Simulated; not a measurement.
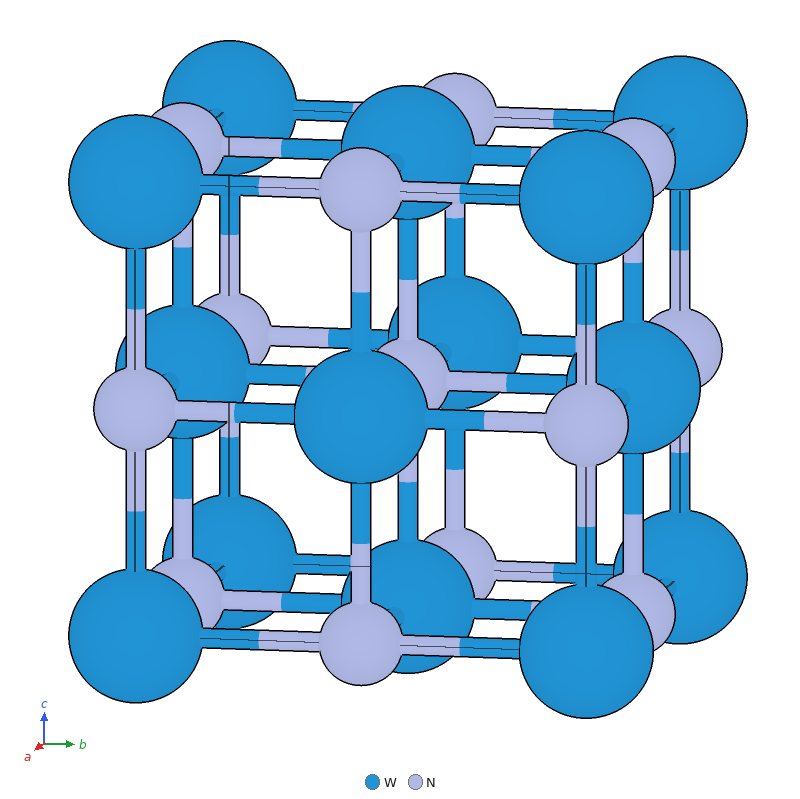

Drawn in the ball-and-stick manner and seen slightly off an axis. The frame is the conventional unit cell; atoms at its boundary are shown with their periodic copies. Cell: a = 4.35 Å, b = 4.35 Å, c = 4.35 Å, α = 90.00°, β = 90.00°, γ = 90.00°.

Its origin is a structure as deposited in the Crystallography Open Database. Earlier steps of the study may have refined or changed the cell and positions. The program was used for an electronic-structure calculation on it.

### Notes on the structure:

The solid is WN. Symmetry: Fm-3m (No. 225), face-centred cubic lattice. It belongs to the family called rock salt (NaCl type). It has 8 atoms to the cell (4 W, 4 N). Each W is bonded to six N in an octahedral arrangement at about 2.2 Å. N is coordinated by six W in an octahedral arrangement at about 2.2 Å. Not all metal-metal contacts are counted. The bonds build a three-dimensional framework.

Theory: DFT PBE, scalar-relativistic, plane waves, PAW. Numerical settings: E_cut = 420 eV, k-points about 0.16 Å⁻¹ apart, Gaussian smearing of 0.1 eV, no spin polarisation.

### What is the band gap, if any?

A metal: bands cross the Fermi level.

### State the Bader charges by element.

W +1.67 e; N -1.67 e.

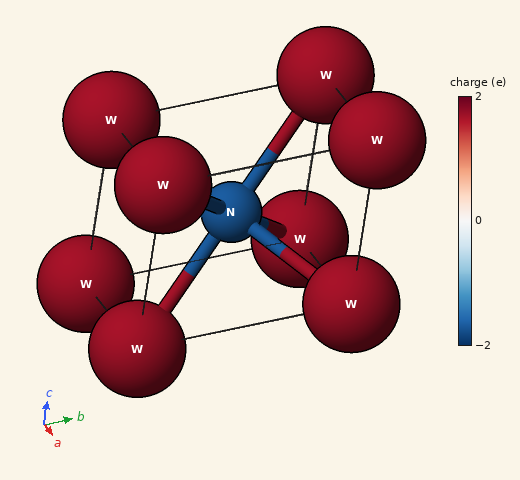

The atoms coloured by those charges. The run's cell of 2 atoms is drawn, so axes and origin can differ from the first picture.

### Has the structure come to rest?

Yes. All forces vanish to within 0.01 eV/Å. The pressure is 0.0 GPa, close to zero.

The PBE single point behind this (2 atoms in its input) took 23 s of wall time on one thread of Arm Neoverse V1. Launch command: `dft run input.yaml --threads 1 --pin off --max-ram 2560MiB --backend cpu --events-out ev --progress --plain --runs-dir out`. The host was shared, and the program was a development build.
